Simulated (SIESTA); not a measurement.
**Energy of MgSi along an even scaling of the cell**

System: MgSi (P4/mmm, 2 atoms in the cell).
Method: Kohn-Sham DFT of a periodic cell, LDA, PseudoDojo 0.4 standard, converted to PSML, no spin polarisation (SIESTA 5.4.2).

The 7 runs differ only in the geometry, by an even scaling of the cell at fixed fractional positions. The structure derives from a Materials Project entry.

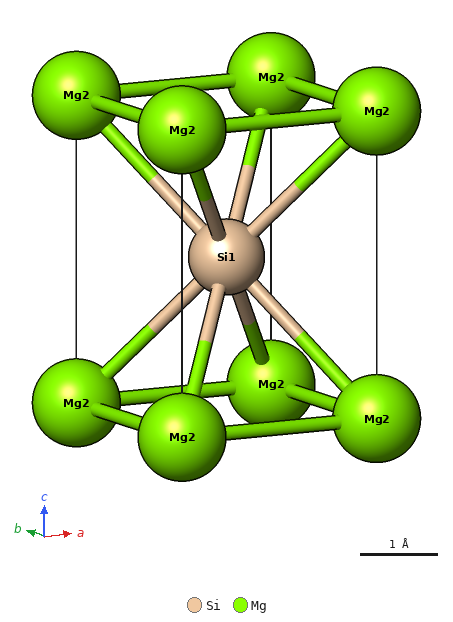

Figure 1. The structure of run 4 (ball-and-stick view of the cell of the calculation, seen at an oblique angle; atoms are numbered from 1 in the order of the input). An atom can appear more than once, as a periodic image.

### Input of run 4
```
SystemName                      MgSi
SystemLabel                     MgSi
NumberOfSpecies                 2
NumberOfAtoms                   2
%block ChemicalSpeciesLabel
  1  14 Si
  2  12 Mg
%endblock ChemicalSpeciesLabel

LatticeConstant                 1.0 Ang
%block LatticeVectors
     2.9083940000     0.0000000000     0.0000000000
     0.0000000000     2.9083940000     0.0000000000
     0.0000000000     0.0000000000     4.1034270000
%endblock LatticeVectors
AtomicCoordinatesFormat         Fractional
%block AtomicCoordinatesAndAtomicSpecies
     0.5000000000     0.5000000000     0.5000000000  1  Si
     0.0000000000     0.0000000000     0.0000000000  2  Mg
%endblock AtomicCoordinatesAndAtomicSpecies

%block kgrid.MonkhorstPack
    9   0   0  0.0
    0   9   0  0.0
    0   0   7  0.0
%endblock kgrid.MonkhorstPack
XC.Functional                   LDA
XC.Authors                      PW92
PAO.BasisSize                   DZP
PAO.EnergyShift                 0.003 Ry
Mesh.Cutoff                     800 Ry
OccupationFunction              FD
ElectronicTemperature           0.05 eV
MaxSCFIterations                120
SCF.MustConverge                false
SCF.Mixer.Method                Pulay
SCF.Mixer.Weight                0.25
SCF.Mixer.History               8
SCF.DM.Tolerance                5.0e-05
SCF.H.Tolerance                 1.0e-03 eV
WriteForces                     true
Charge.Mulliken                 end
BandLinesScale                  ReciprocalLatticeVectors
%block BandLines
    1    0.000000   0.000000   0.000000  \Gamma
    9    0.000000   0.500000   0.000000  X
    9    0.500000   0.500000   0.000000  M
   13    0.000000   0.000000   0.000000  \Gamma
    6    0.000000   0.000000   0.500000  Z
    9    0.000000   0.500000   0.500000  R
    9    0.500000   0.500000   0.500000  A
   13    0.000000   0.000000   0.500000  Z
    1    0.000000   0.500000   0.000000  X
    6    0.000000   0.500000   0.500000  R
    1    0.500000   0.500000   0.000000  M
    6    0.500000   0.500000   0.500000  A
%endblock BandLines
%block PAO.Basis
  Mg 4
  n=2 0 2
    2.614 0.000
  n=3 0 2
    8.196 0.000
  n=2 1 2
    2.949 0.000
  n=3 1 1
    8.196
%endblock PAO.Basis
```

Command:
```bash
siesta < MgSi.fdf > MgSi.out 2>&1
```

Run 3 has the same physical settings and fractional positions; its lattice vectors (Å) are:
```
   2.888874    0.000000    0.000000
   0.000000    2.888874    0.000000
   0.000000    0.000000    4.075886
```

### Results, with one run withheld

```csv
run,volume per atom (Å³),"free energy per atom, from the lowest run given (meV)",pressure (GPa)
1,16.314,7.56,3.37
2,16.661,1.96,1.84
3,17.008,?,?
4,17.355,0.00,−0.84
5,17.702,3.12,−2.01
6,18.049,8.62,−3.05
7,18.396,16.27,−3.99
```

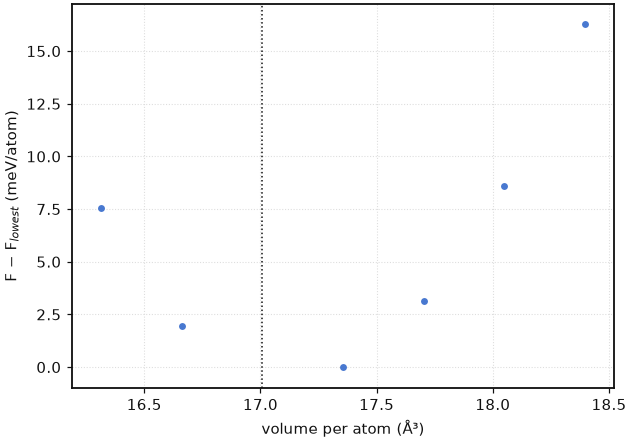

Figure 2. Free energy per atom of the runs given; the dotted line marks run 3.

What should run 3 give?

A cubic polynomial in V^(−2/3) (the Birch–Murnaghan form), fitted to the 6 runs given, misses them by at most 0.01 meV per atom. With x = V^(−2/3) − 0.14900 Å⁻², it reads F = 0.19029 − 1046.5 x + 3.4004e+05 x² − 2.4405e+05 x³ (meV per atom). At run 3 it gives −0.47 meV per atom, and the run itself gives −0.46. The slope of the fit gives a pressure −dF/dV of 0.43 GPa there, and the run prints 0.44 GPa. The fit has its minimum at 17.120 Å³ per atom, where V d²F/dV² gives 63.9 GPa. Cell shape and fractional positions are held, so this is the stiffness under even scaling; the relaxed bulk modulus wasn't computed.

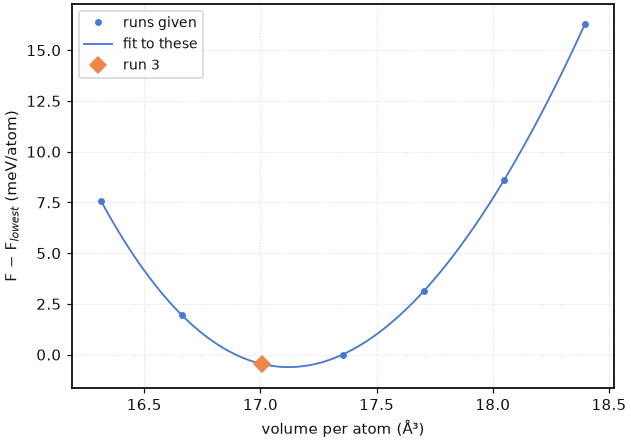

Figure 3. The fit and the withheld run.

### Some lines of the output (run 3)
```
[...]
outcell: Cell volume (Ang**3)        :     34.0157
stepf: Fermi-Dirac step function
siesta: Etot    =     -1728.000216
siesta: FreeEng =     -1728.006045
        iscf     Eharris(eV)        E_KS(eV)     FreeEng(eV)     dDmax    Ef(eV) dHmax(eV)
siesta: E_KS(eV) =            -1728.3173
siesta: E_KS - E_eggbox =     -1728.3173
siesta: Etot    =     -1728.317339
siesta: FreeEng =     -1728.323690
siesta:         Fermi =      -4.691691
siesta: Cell volume =         34.015689 Ang**3
    Orbital volume contribution        =           2.170674 eV
```

Notes: Points of doubt noted for this run: mulliken charges mean little with such far-reaching orbitals. With a small basis of atomic orbitals these values can differ much from converged plane-wave results.

Wall-clock times with 2 atoms in the input: LDA single point (6 runs), 37 to 46 s each on one thread of Arm Neoverse V1; LDA band structure, 49 s on one thread of Intel Xeon Platinum 8375C (Ice Lake). The times give a sense of scale, and aren't a controlled comparison. The hosts were shared, so the times are rough.
